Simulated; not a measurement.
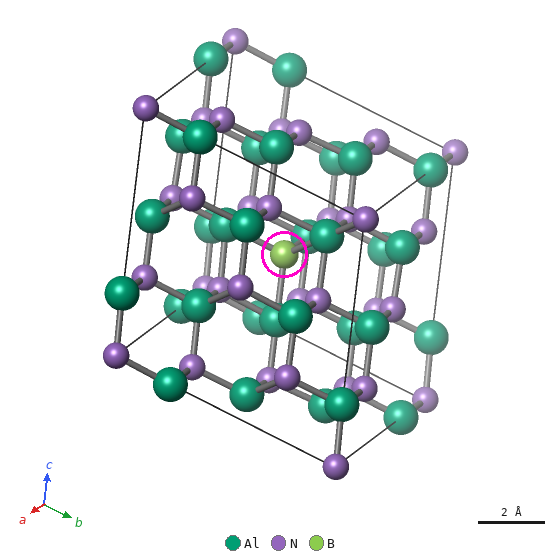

Ball-and-stick representation of a periodic structure, projected slightly off an axis. One supercell is framed, with atoms on its boundary repeated. The host is AlN, in a cell of 32 sites, and the cell is neutral. A ring marks the defect's site.

### Describe the defect.

An interstitial boron atom. It is bonded to four Al in a tetrahedral arrangement at about 2.0 Å.

Method used: unnamed code, DFT PBE, scalar-relativistic, plane waves, PAW. It ran with plane-wave cutoff 420 eV, the zone sampled with 2×2×2 points, Gaussian smearing of 0.01 eV, collinear spins.

### Is there a net moment in the defective cell?

Yes, a net moment of 1.0 μB per cell in this solution.

The atoms were relaxed in the host's cell with DFT PBE, scalar-relativistic, plane waves, PAW.

Time and hardware: the PBE relaxation behind this (33 atoms in its input) took 37 s on 4 threads (processor not recorded). The program was a development build.
